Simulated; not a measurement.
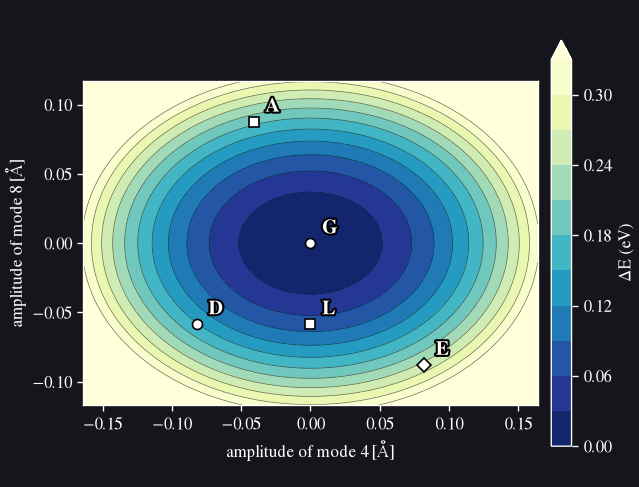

CoSi2 (Fm-3m, No. 225; 3 atoms in the cell). The energy is mapped over two normal modes frozen in (zone-centre modes of the 3-atom cell of this scan). First axis: amplitude of mode 4 (328 cm⁻¹), largest displacement. Second axis: amplitude of mode 8 (331 cm⁻¹), largest displacement. Nothing is relaxed (the cell and all other modes fixed). Grid: 9 × 9 points; 25 points were computed and 56 follow by symmetry. Points are written as (first, second). Energies are in eV per cell, from the lowest grid point. The runs have no spin polarisation; a magnetic state may lie lower. All numbers below come from DFT PBE, scalar-relativistic, plane waves, PAW. Settings: cutoff 520 eV, k-mesh 12×12×12, gaussian smearing 0.15 eV, no spin polarisation.

Drawn: filled contours, one colour for all values above the top of the scale, lettered points. Between grid points the surface is interpolated.

> Rank the lettered points by energy, lowest first.

G (0.000 eV), L (0.076 eV), D (0.152 eV), A (0.189 eV), E (0.248 eV).

> What kind of point is each of A, D, E, G, L: minimum, saddle, maximum or slope?

A: on a slope; D: on a slope; E: on a slope; G: minimum; L: on a slope. (In these two coordinates alone; a stationary point may lie a little off the grid point.)

PAW datasets: the set soft_1.

The run behind this (3 atoms in its input) needed 12 min of wall time on 2 threads of Arm Neoverse N1. Launch command: `dft run input.yaml --threads 2 --pin off --max-ram 4096MiB --backend cpu --events-out ev --progress --plain --runs-dir out`. The host was shared, so the time is rough. The program was a development build.
